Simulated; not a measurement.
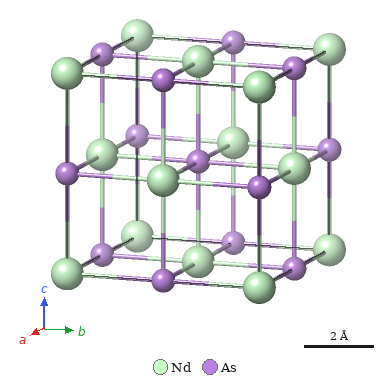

The image is a ball-and-stick drawing of a crystal, viewed slightly off an axis. The lines enclose the conventional unit cell; boundary atoms appear with their images.

The cell is given by a = 5.995 Å, b = 5.995 Å, c = 5.995 Å, α = 90.00°, β = 90.00°, γ = 90.00°.

**Determine the stoichiometry.**

NdAs. The cell holds 4 Nd, 4 As, counting shared atoms by their share.

**Give the crystal system and centring.**

Face-centred cubic.

**Determine the space group.**

Fm-3m (No. 225), with Nd on 4a and As on 4b.

**Structure type?**

Rock salt (NaCl type).

**Give the coordination environment of As.**

Six Nd in an octahedral arrangement at about 3.0 Å.

**How far does the bonding extend?**

The bonds build a three-dimensional framework.

Origin of the cell: a structure as deposited in the Crystallography Open Database. Earlier steps of the study, as a rule a relaxation of our own, may have changed the cell and positions, so they can lie some per cent off the listed ones. It was the input of a calculation with the program.

Run time: a run of the calculation behind this (4 atoms in its input) took 36 s of wall time on 2 threads of Arm Neoverse V1, with a peak memory of 0.62 GiB. Command: `dft run input.yaml --threads 2 --pin off --max-ram 5120MiB --backend cpu --events-out ev --progress --plain --runs-dir out`. The host was shared, and the program was a development build.
